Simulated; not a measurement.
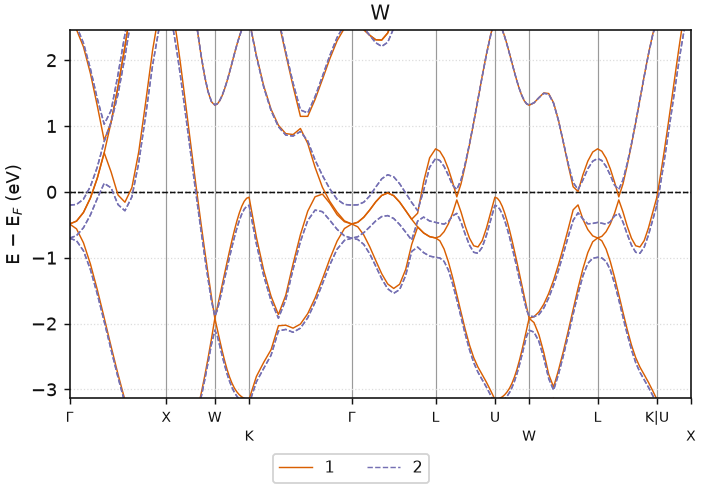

Band structures of fcc W, space group Fm-3m (No. 225), 1 atom in the primitive cell (cubic a = 4.060 Å), by two methods on the same cell. Each is counted from its own Fermi level.

Question: Which curve is which? The methods: PBE+SOC, PBE.

Answer: 1 is PBE; 2 is PBE+SOC. PBE gives a metal and PBE+SOC gives a metal. Spin-orbit coupling splits levels that are degenerate without it.

Settings. PBE: built-in PAW, no spin polarisation, no spin-orbit coupling, 8×8×8 k mesh, 420 eV cutoff, Fermi-Dirac smearing of 0.05 eV. PBE+SOC: built-in PAW, spin-orbit coupling, no magnetisation, 8×8×8 k mesh, 420 eV cutoff, Fermi-Dirac smearing of 0.05 eV.

The cell is at −4 GPa in PBE+SOC and −4 GPa in PBE. This isn't the form of W at room conditions, which is bcc.

Wall times: PBE band structure, 0.66 s; PBE band structure with spin-orbit coupling, 3.2 s. They ran on 2 threads of Arm Neoverse V2. Each time covers all that its run computed. The hosts were shared, so the times are rough. The program was a development build.
